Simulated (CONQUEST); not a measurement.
CoO: single-point calculation (part 1 of 2)

The run: single-point calculation of CoO (P1, 8 atoms in the cell). Method and program: Kohn-Sham DFT of a periodic cell, PBE, PseudoDojo NC PBE, spin-polarised (CONQUEST 1.3).

The structure derives from a Materials Project entry. It belongs to a series of runs on one base structure; here: atoms moved at random by about 0.05 A.

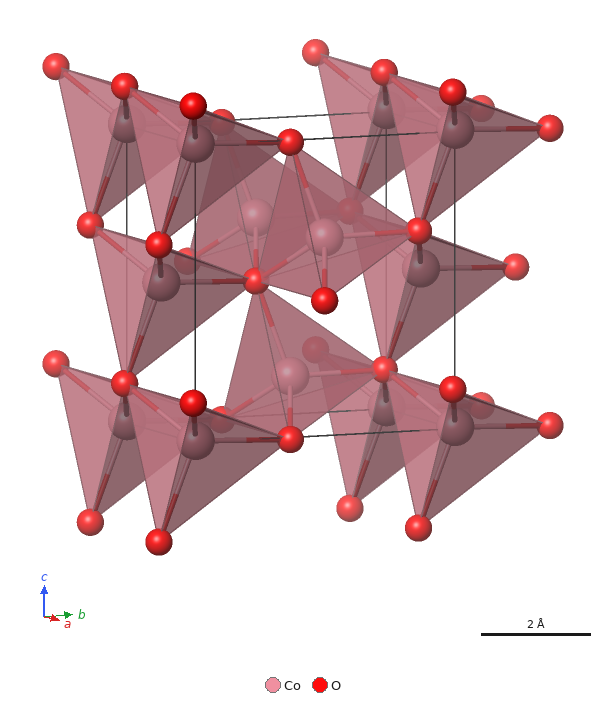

**Figure 1.** The input geometry (polyhedral view of the cell of the calculation, seen slightly off an axis; polyhedra are completed across the faces of the cell).

## Key numbers

| quantity | value |
| --- | --- |
| outcome | converged |
| space group (tolerance 0.01 Å) | P1 (1) |
| electrons treated | 92 |
| free energy | −18451.9500 eV |
| Fermi energy | −5.449 eV |
| gap on the k-point mesh | none (metallic) |
| net moment of the cell | 11.82 μB |
| pressure | 3.50 GPa |
| largest force (length of the vector) | 0.574 eV/Å |
| hardware | 1 thread of Intel Xeon (Sapphire Rapids), 16 GiB of memory available, shared host |

## Input file
```
IO.Title CoO
IO.Coordinates coords.dat
IO.FractionalAtomicCoords T
IO.Iprint 2
IO.Iprint_init 1
General.NumberOfSpecies 2
General.PseudopotentialType hamann
AtomMove.TypeOfRun static
AtomMove.FullStress T
Grid.GridCutoff 150
DM.SolutionMethod diagon
Diag.MPMesh T
Diag.GammaCentred T
Diag.MPMeshX 8
Diag.MPMeshY 5
Diag.MPMeshZ 5
Diag.kT 0.00183747
minE.SCTolerance 1e-6
SC.MaxIters 100
IO.AtomChargeOutput T
Spin.SpinPolarised T
Spin.FixSpin F
SC.LinearMixingFactor 0.3
SC.MaxPulay 8
%block ChemicalSpeciesLabel
1 58.930 Co
2 16.000 O
%endblock
%block Co
Atom.SpinNeUp 9.5000
Atom.SpinNeDn 7.5000
%endblock
%block O
Atom.SpinNeUp 3.0000
Atom.SpinNeDn 3.0000
%endblock
```

Run as:
```bash
OMP_NUM_THREADS=1 Conquest
```

## What the program printed
```
Simulation cell dimensions:     6.0427 a0 x     9.8808 a0 x    10.4662 a0

      Atomic coordinates (a0)
         Atom         X         Y         Z  Species
            1    0.0573    4.9004    6.9915        1
            2    3.0786    4.9004    1.7584        1
            3    0.0065    0.0126    0.0611        1
            4    3.0279    0.0126    5.2942        1
            5    2.9718    8.5218    1.7928        2
            6    5.9932    8.5218    7.0259        2
            7    2.9286    3.6617    5.1499        2
            8    5.9499    3.6617   10.3830        2

         Monkhorst-Pack mesh:   8 x   5 x   5 gamma-centred
        This calculation includes non-local pseudopotentials,
         with a maximum core radius of      6.78385676

    Job title: CoO
    Job to be run: static calculation

    Ground state search:
      Support functions represented with PAO basis
      1:1 PAO to SF mapping
      Spin-polarised electrons; population difference free
      Solving for the K matrix using diagonalisation
      Using Fermi-Dirac smearing

    Integration grid size:     36 x   60 x   60

    Integration grid spacing:  0.168 a0 x 0.165 a0 x 0.174 a0

    Number of species:  2
    --------------------------------------------------------
    |   #  mass (au)  Charge (e)  SF Rad (a0)  NSF  Label  |
    --------------------------------------------------------
    |   1     58.930      17.000        6.977   19  Co     |
    |   2     16.000       6.000        5.233   13  O      |
    --------------------------------------------------------
          SCF tolerance:                 0.00000100
          SCF iterations:               100

    The functional used will be GGA PBE96

           radial cut-off to be used is taken to be max PAO cut-off radius for this species:    6.783857

           greatest ang. mom. for making density from PAOs:  2

           radial cut-off to be used is taken to be max PAO cut-off radius for this species:    4.914330

           greatest ang. mom. for making density from PAOs:  2
    Minimum blocs/proc is     2025. Maximum blocs/proc is     2025
    set_atom_dens: In set_atomic_density, electrons (spin=1):      50.000000000000
    set_atom_dens: In set_atomic_density, electrons (spin=2):      42.000000000000
 matrix_size & matrix_size_padH =          128         128

    Screened ion int: energy:    -538.067622517506 Ha

    new_SC_potl: Starting.  Tolerance:  0.10000E-05

    PulayMixSC: Starting Pulay mixing, A_up =  0.300 A_dn =  0.300
    PulayMixSC: Spin populations are to be relaxed.
          Harris-Foulkes Energy            :      -678.130475433749552 Ha
          GroundState Energy (E-(1/2)TS)   :      -678.132807634263372 Ha
          Free Energy (E-TS)               :      -678.135139834777192 Ha
          DFT Total Energy                 :      -677.924141801756832 Ha
          Total number of electrons        :        91.999999999999886
          Number of electrons spin up      :        50.000000000000369
          Number of electrons spin down    :        41.999999999999524
          Spin polarisation (NeUP - NeDN)  :         8.000000000000846
    PulayMixSC: Pulay iteration     1 residual:              0.52681E-02
          Harris-Foulkes Energy            :      -678.079759484067495 Ha
          GroundState Energy (E-(1/2)TS)   :      -678.081578230507148 Ha
          Free Energy (E-TS)               :      -678.083396976946801 Ha
          DFT Total Energy                 :      -678.028904060796208 Ha
          Total number of electrons        :        92.000007894196187
          Number of electrons spin up      :        50.342087201324027
          Number of electrons spin down    :        41.657920692872167
          Spin polarisation (NeUP - NeDN)  :         8.684166508451860
    PulayMixSC: Pulay iteration     2 residual:              0.35660E-02
          Harris-Foulkes Energy            :      -678.103270407584091 Ha
          GroundState Energy (E-(1/2)TS)   :      -678.105258240733519 Ha
          Free Energy (E-TS)               :      -678.107246073883061 Ha
          DFT Total Energy                 :      -677.163739010727681 Ha
          Total number of electrons        :        92.000013288130361
          Number of electrons spin up      :        50.383416710409165
          Number of electrons spin down    :        41.616596577721189
          Spin polarisation (NeUP - NeDN)  :         8.766820132687975
    PulayMixSC: Pulay iteration     3 residual:              0.53798E-02
          Harris-Foulkes Energy            :      -678.209191428794611 Ha
          GroundState Energy (E-(1/2)TS)   :      -678.210897274393574 Ha
          Free Energy (E-TS)               :      -678.212603119992650 Ha
          DFT Total Energy                 :      -673.281582251534587 Ha
          Total number of electrons        :        92.000015547390618
          Number of electrons spin up      :        50.457383776595684
          Number of electrons spin down    :        41.542631770794934
          Spin polarisation (NeUP - NeDN)  :         8.914752005800750
    PulayMixSC: Pulay iteration     4 residual:              0.11247E-01
          Harris-Foulkes Energy            :      -678.080395869366725 Ha
          GroundState Energy (E-(1/2)TS)   :      -678.082267913529677 Ha
          Free Energy (E-TS)               :      -678.084139957692628 Ha
          DFT Total Energy                 :      -678.065142949664619 Ha
          Total number of electrons        :        92.000021156818576
          Number of electrons spin up      :        50.624136835153507
          Number of electrons spin down    :        41.375884321665069
          Spin polarisation (NeUP - NeDN)  :         9.248252513488438
    PulayMixSC: Pulay iteration     5 residual:              0.18880E-02
          Harris-Foulkes Energy            :      -678.083971004079672 Ha
          GroundState Energy (E-(1/2)TS)   :      -678.085790006463526 Ha
          Free Energy (E-TS)               :      -678.087609008847267 Ha
          DFT Total Energy                 :      -678.073277224205640 Ha
          Total number of electrons        :        92.000024463956493
          Number of electrons spin up      :        50.776375741351508
          Number of electrons spin down    :        41.223648722604992
          Spin polarisation (NeUP - NeDN)  :         9.552727018746516
    PulayMixSC: Pulay iteration     6 residual:              0.16121E-02
          Harris-Foulkes Energy            :      -678.092939346792264 Ha
          GroundState Energy (E-(1/2)TS)   :      -678.094656805997261 Ha
          Free Energy (E-TS)               :      -678.096374265202257 Ha
          DFT Total Energy                 :      -677.948122913558564 Ha
          Total number of electrons        :        92.000027437333458
          Number of electrons spin up      :        51.119013649923055
          Number of electrons spin down    :        40.881013787410403
          Spin polarisation (NeUP - NeDN)  :        10.237999862512652
    PulayMixSC: Pulay iteration     7 residual:              0.22621E-02
          Harris-Foulkes Energy            :      -678.093814845111410 Ha
          GroundState Energy (E-(1/2)TS)   :      -678.095456099174726 Ha
          Free Energy (E-TS)               :      -678.097097353238041 Ha
          DFT Total Energy                 :      -677.988858563198278 Ha
          Total number of electrons        :        92.000028014324641
          Number of electrons spin up      :        51.336761480765730
          Number of electrons spin down    :        40.663266533558904
          Spin polarisation (NeUP - NeDN)  :        10.673494947206827
    PulayMixSC: Pulay iteration     8 residual:              0.19278E-02
          Harris-Foulkes Energy            :      -678.094673274281831 Ha
          GroundState Energy (E-(1/2)TS)   :      -678.096063308791031 Ha
          Free Energy (E-TS)               :      -678.097453343300231 Ha
          DFT Total Energy                 :      -678.056437757567096 Ha
          Total number of electrons        :        92.000026942906629
          Number of electrons spin up      :        51.821704826709919
          Number of electrons spin down    :        40.178322116196703
          Spin polarisation (NeUP - NeDN)  :        11.643382710513215
    PulayMixSC: Pulay iteration     9 residual:              0.97286E-03
          Harris-Foulkes Energy            :      -678.093682265539883 Ha
          GroundState Energy (E-(1/2)TS)   :      -678.094983141212424 Ha
          Free Energy (E-TS)               :      -678.096284016885079 Ha
          DFT Total Energy                 :      -678.092597230860974 Ha
          Total number of electrons        :        92.000027320980934
          Number of electrons spin up      :        51.860526542484152
          Number of electrons spin down    :        40.139500778496775
          Spin polarisation (NeUP - NeDN)  :        11.721025763987377
    PulayMixSC: Pulay iteration    10 residual:              0.41215E-03
          Harris-Foulkes Energy            :      -678.093622477880899 Ha
          GroundState Energy (E-(1/2)TS)   :      -678.094948668544248 Ha
          Free Energy (E-TS)               :      -678.096274859207597 Ha
          DFT Total Energy                 :      -678.090271350767125 Ha
          Total number of electrons        :        92.000027371617506
          Number of electrons spin up      :        51.830065250858489
          Number of electrons spin down    :        40.169962120759024
          Spin polarisation (NeUP - NeDN)  :        11.660103130099465
    PulayMixSC: Pulay iteration    11 residual:              0.45321E-03
    PulayMixSC: Pulay iteration is reset !!  at  11 th iteration
          Harris-Foulkes Energy            :      -678.093705311840949 Ha
          GroundState Energy (E-(1/2)TS)   :      -678.095015579453957 Ha
          Free Energy (E-TS)               :      -678.096325847066964 Ha
          DFT Total Energy                 :      -678.093815978085331 Ha
          Total number of electrons        :        92.000028627351412
          Number of electrons spin up      :        51.777564667053809
          Number of electrons spin down    :        40.222463960297610
          Spin polarisation (NeUP - NeDN)  :        11.555100706756200
    PulayMixSC: Pulay iteration    12 residual:              0.31665E-03
          Harris-Foulkes Energy            :      -678.094092771165720 Ha
          GroundState Energy (E-(1/2)TS)   :      -678.095377727020264 Ha
          Free Energy (E-TS)               :      -678.096662682874808 Ha
          DFT Total Energy                 :      -678.086791515210848 Ha
          Total number of electrons        :        92.000027926093210
          Number of electrons spin up      :        51.799409188711266
          Number of electrons spin down    :        40.200618737381944
          Spin polarisation (NeUP - NeDN)  :        11.598790451329322
    PulayMixSC: Pulay iteration    13 residual:              0.54651E-03
          Harris-Foulkes Energy            :      -678.094143822426418 Ha
          GroundState Energy (E-(1/2)TS)   :      -678.095421533247986 Ha
          Free Energy (E-TS)               :      -678.096699244069555 Ha
          DFT Total Energy                 :      -678.086419667857854 Ha
          Total number of electrons        :        92.000027933672754
          Number of electrons spin up      :        51.797475824845144
          Number of electrons spin down    :        40.202552108827618
          Spin polarisation (NeUP - NeDN)  :        11.594923716017526
    PulayMixSC: Pulay iteration    14 residual:              0.55944E-03
          Harris-Foulkes Energy            :      -678.093991918867687 Ha
          GroundState Energy (E-(1/2)TS)   :      -678.095260785288474 Ha
          Free Energy (E-TS)               :      -678.096529651709375 Ha
          DFT Total Energy                 :      -678.092779363034083 Ha
          Total number of electrons        :        92.000027904489514
          Number of electrons spin up      :        51.799784380605004
          Number of electrons spin down    :        40.200243523884502
          Spin polarisation (NeUP - NeDN)  :        11.599540856720502
    PulayMixSC: Pulay iteration    15 residual:              0.28153E-03
          Harris-Foulkes Energy            :      -678.094691062699212 Ha
          GroundState Energy (E-(1/2)TS)   :      -678.095891597669493 Ha
          Free Energy (E-TS)               :      -678.097092132639773 Ha
          DFT Total Energy                 :      -678.081455190298243 Ha
          Total number of electrons        :        92.000026206013160
          Number of electrons spin up      :        51.886752369656790
          Number of electrons spin down    :        40.113273836356377
```
